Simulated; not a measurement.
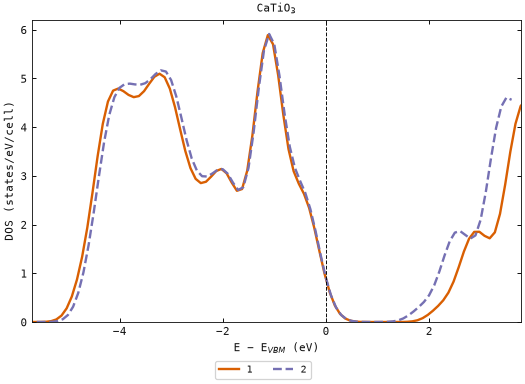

Total densities of states of CaTiO3, space group P4/mmm, 5 atoms in the cell, relaxed with r2SCAN, then under +3.28 % biaxial xy strain (a = 3.978 Å, c = 3.852 Å (tetragonal axes)), by two methods on the same cell. The DOS curves are built from the levels of the k mesh with Gaussians 0.55 eV wide, which also blur the band edges; ripples of that width can come from the mesh. Each is counted from its own valence-band top.

Q: Which curve is which? The methods: r2SCAN, PBE.

A: 1 is r2SCAN; 2 is PBE. r2SCAN gives a gap of 2.14 eV and PBE gives a gap of 1.77 eV.

Settings. r2SCAN: built-in PAW set, no spin polarisation, no spin-orbit coupling, 6×6×6 k mesh, 500 eV cutoff, fixed occupations. PBE: built-in PAW set, no spin polarisation, no spin-orbit coupling, 6×6×6 k mesh, 420 eV cutoff, Fermi-Dirac smearing of 0.02 eV.

Gaps are the smallest over all k points computed. The cell is at −11 GPa in r2SCAN and −6 GPa in PBE. LDA, GGA and most meta-GGA functionals understate gaps. r2SCAN: the PAW data sets were made with another functional.

Wall-clock times with 5 atoms in the input: PBE single point, 1.4 s; r2SCAN single point, 3.6 s. They ran on 4 threads of Arm Neoverse V2. The times give a sense of scale, and aren't a controlled comparison. The hosts were shared with other jobs. The program was a development build.
